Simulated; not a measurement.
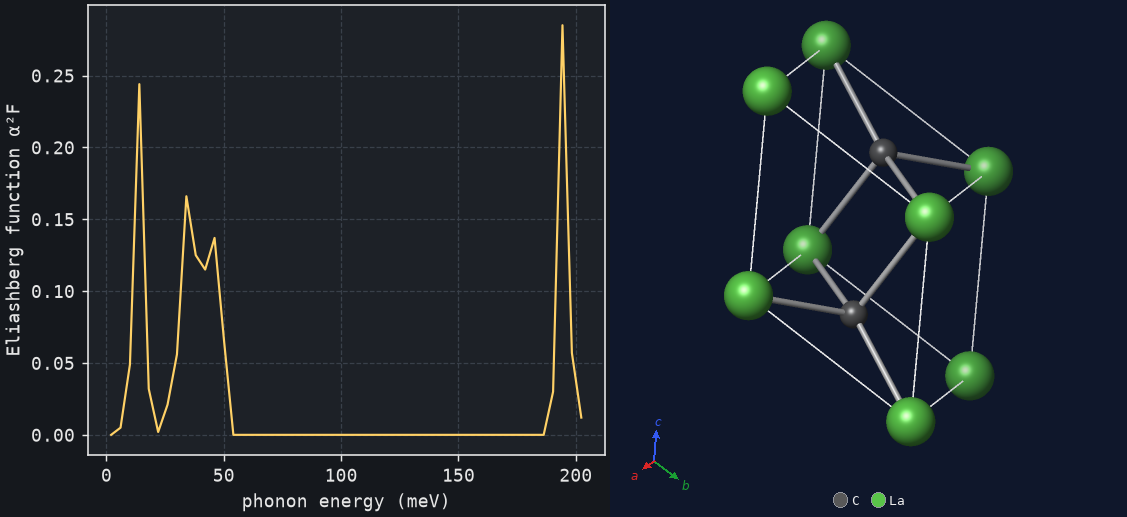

The plot gives the computed Eliashberg function α²F against phonon energy for LaC₂, space group Immm (No. 71). The cell is drawn beside the plot.

Cell as given: a = 4.108 Å, b = 4.108 Å, c = 4.108 Å, α = 122.10°, β = 108.43°, γ = 98.76°; 3 atoms.

How it was computed, with an electronic-structure code: plane-wave density functional theory, PAW datasets, Methfessel-Paxton smearing 0.2 eV: Eliashberg function alpha2F from a displaced supercell, averaged over each step of the axis. Level: PBEsol, no spin polarisation.

- PAW set: soft_2
- wave cutoff: 420 eV
- k mesh: 12×12×12
- supercell: (2, 2, 2)
- fine mesh: 24×24×24

Where are the peaks of the Eliashberg function, and where does it end?

Answer. The strongest peak lies near 194 meV, with others near 14, 34 and 46 meV; the spectrum ends near 204 meV.

Note: no spin-orbit coupling, which matters for these elements; not converged in the fine mesh; small supercell, couplings not converged in it.

Timing: the PBEsol phonon run behind this took 8.8 min on 8 threads of Arm Neoverse V1, with a peak memory of 5.4 GiB. Command: `dft run input.yaml --threads 8 --pin off --max-ram 15360MiB --backend cpu --events-out ev --progress --plain --runs-dir out`. The host was shared, and the program was a development build.
